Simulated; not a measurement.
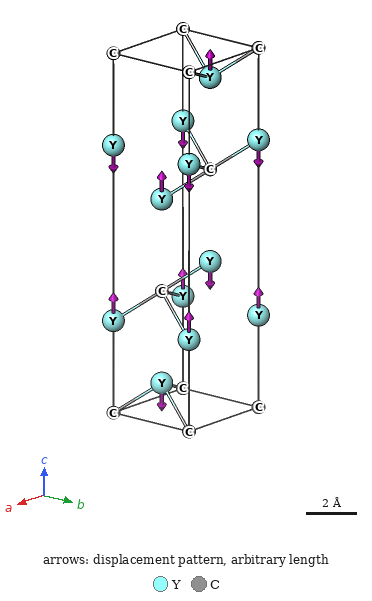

Phonons of solid Y2C relaxed at 10 GPa, space group R-3m (No. 166), at the zone centre. The optical levels lie at 151 (×2), 254, 407 (×2), 451 cm⁻¹. One mode is drawn. The purple arrows are the displacements of the atoms (eigenvector over the root of the mass), of arbitrary overall length and sign. Style: ball-and-stick. Shown: the conventional cell (3 times the calculation's cell), from a free direction. Lengths and directions refer to the drawn axes.

Theory: DFT LDA, scalar-relativistic, plane waves, PAW. Settings: plane-wave cutoff 420 eV; k-point mesh 12 × 12 × 12; occupations fermi dirac; smearing width 0.15 eV; target pressure 10 GPa; no spin polarisation.

The frequencies depend somewhat on the k-mesh and the smearing.

Q: Which of these frequencies is the drawn mode's?

A: The level at 254 cm⁻¹. This is the A₁g mode, optical level 2 of 4, counted from below, Raman-active by symmetry. The C atoms stay at rest; all motion is along c; atoms of one kind move against one another, with no net shift of their sublattice.

Run time: the LDA phonon run behind this took 6.8 min (wall time) on one thread of Arm Neoverse V1, with a peak memory of 1.6 GiB. The command was `dft run input.yaml --threads 1 --pin off --max-ram 3072MiB --backend cpu --events-out ev --progress --plain --runs-dir out`. The host was shared, and the program was a development build.
